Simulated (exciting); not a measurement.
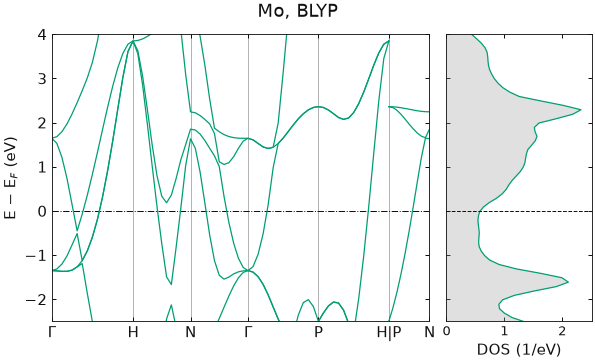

Band structure and density of states. Energies are counted from the Fermi level.

What lattice type does the k path imply?

Answer. A body-centred cubic lattice: the path Γ–H–N–Γ–P–H|P–N runs through the special points of its Brillouin zone.

System: bcc Mo, space group Im-3m, 1 atom in the primitive cell.

```
Mo
1.0
    -1.58381    1.58381    1.58381
     1.58381   -1.58381    1.58381
     1.58381    1.58381   -1.58381
Mo
1
Direct
  0.00000 0.00000 0.00000
```

exciting sodium; BLYP, all-electron LAPW+lo, shipped species files, valence relativity iora*, no spin polarisation, no spin-orbit coupling, 12×12×12 k mesh, Fermi-Dirac smearing of 0.05 eV.

Does this material conduct, going by its bands?

Answer. A metal: 3 bands cross the Fermi level along this path.

The BLYP band structure behind this took 33 s of wall time on one thread of Arm Neoverse V2. Command: `OMP_NUM_THREADS=1 exciting_smp`. The host was shared, so the time is rough.
